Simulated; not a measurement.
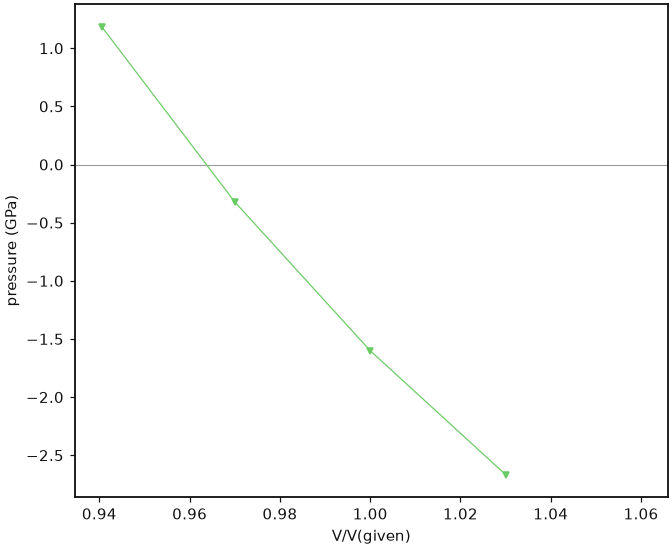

The figure shows the pressure against V/V(given) for Pb, space group Im-3m (No. 229).

Cell as given: a = 3.429 Å, b = 3.429 Å, c = 3.429 Å, α = 109.47°, β = 109.47°, γ = 109.47°; 1 atom.

Computed with an electronic-structure code: periodic Kohn-Sham DFT of a crystal at fixed atoms, scaled to the stated factor times the given cell; pressure positive in compression. Level: PBEsol, no spin-orbit coupling.

method frozen-core PAW; relativity scalar; k mesh 13×13×13; occupations Fermi–Dirac; smearing width 0.08 eV; wave cutoff 420 eV; PAW set soft_2.

V(given) is 31.03 Å³/atom.

The point at V/V(given) 1.060 is left out of the plot. What does the calculation give there?

| V/V(given) | pressure (GPa) |
| --- | --- |
| 1.060 | −3.559 |

Note: PAW files made with PBE; no spin-orbit coupling on heavy atoms.

Timing: 5 timed runs behind this took 3.3 to 8.8 s of wall time each (median 3.4 s), on one thread (processor not recorded). The program was a development build.
